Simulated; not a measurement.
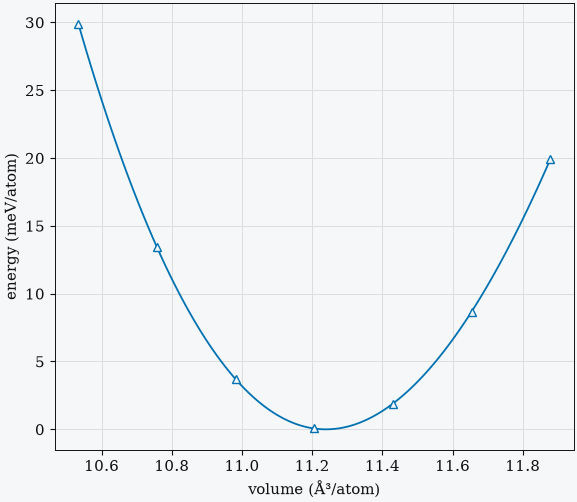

The picture above shows the energy against volume.

Computed with an electronic-structure code: all-electron LAPW DFT, collinear spins; energies at scaled volumes of the given cell, shape and fractions fixed, counted from the fit's minimum, third-order Birch-Murnaghan fit. Level: PBEsol, collinear spin.

For which of these solids was it computed?
A. TiNi, P2_1/m (No. 11)
B. NiTe₂, P-3m1 (No. 164)
C. AlCo, Pm-3m (No. 221)

C, AlCo: energy from 0.06 meV/atom to 29.89 meV/atom, V0 11.24 Å³/atom, B0 193 GPa. The others give: NiTe₂, energy from 0.06 meV/atom to 52.73 meV/atom, V0 21.95 Å³/atom, B0 91.2 GPa; TiNi, energy from 0.18 meV/atom to 60.01 meV/atom, V0 13.2 Å³/atom, B0 176 GPa.

For AlCo, limits of the calculation: the program warns: seeded moment not kept.

For NiTe₂, limits of the calculation: the program warns: seeded moment not kept; the atomic fractions, and in a volume scan the shape, are frozen while scaling, which makes layered, chain and framework solids too stiff.

For TiNi, limits of the calculation: the program warns: seeded moment not kept; the atomic fractions, and in a volume scan the shape, are frozen while scaling, which makes layered, chain and framework solids too stiff.

Run times: 3 timed runs behind this (PBEsol equation of state; inputs of 2 to 4 atoms) needed 75 s to 5.6 min of wall time each, on 2 to 4 threads of Arm Neoverse V1 or Arm Neoverse V2. The hosts were shared, so the times are rough. The program was a development build.
